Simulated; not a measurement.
```
CELL_PARAMETERS angstrom
3.49994 0.00000 0.00000
-1.74997 3.03103 0.00000
0.00000 0.00000 21.10842
ATOMIC_POSITIONS crystal
Mo 0.66667 0.33333 0.33306
Mo 0.33333 0.66667 0.66640
Mo 0.00000 0.00000 0.99973
Te 0.33333 0.66667 0.08515
Te 0.00000 0.00000 0.41848
Te 0.66667 0.33333 0.75182
Te 0.00000 0.00000 0.24779
Te 0.66667 0.33333 0.58112
Te 0.33333 0.66667 0.91445
```

Space group R3m; computed without spin polarisation.

All numbers below come from an electronic-structure code, DFT PBEsol, scalar-relativistic, plane waves, PAW.

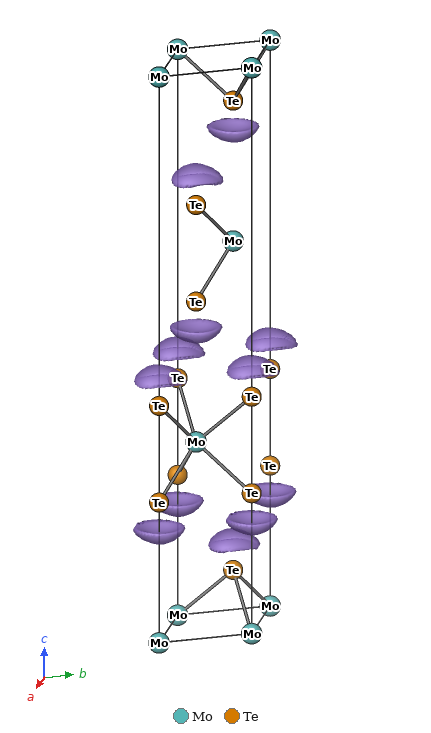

Te2Mo. Isosurface of the electron localisation function at 0.7 (purple), seen at an oblique angle. Only the valence region is drawn (cores and ρ < 0.01 e/Å³ removed). Sticks mark near contacts.

Core electrons are frozen (PAW), and the valence fields are smoothed inside the atomic spheres.

Describe the localisation domains.

Answer. At this value the surface marks out six lobes on Te, pointing away from the bonds (lone pairs), counted in one cell of 9 atoms. Any copies at cell faces, edges or corners count once.

Values along the shortest contacts:
Te–Mo (2.71 Å): the ELF is about 0.55 at the midpoint.

Does the calculation give a band gap?

Answer. It is gapped, with a Kohn–Sham gap of 0.82 eV on the k-point mesh (the band edges may lie off the mesh, which would make the gap smaller).

Run time: the PBEsol cell relaxation behind this (3 atoms in its input) took 3.9 min of wall time on one thread of Intel Xeon Platinum 8259CL (Skylake/Cascade Lake), with a peak memory of 0.71 GiB. Launch command: `dft run input.yaml --threads 1 --pin off --max-ram 2560MiB --backend cpu --events-out ev --progress --plain --runs-dir out`. The host was shared with other jobs. The program was a development build.
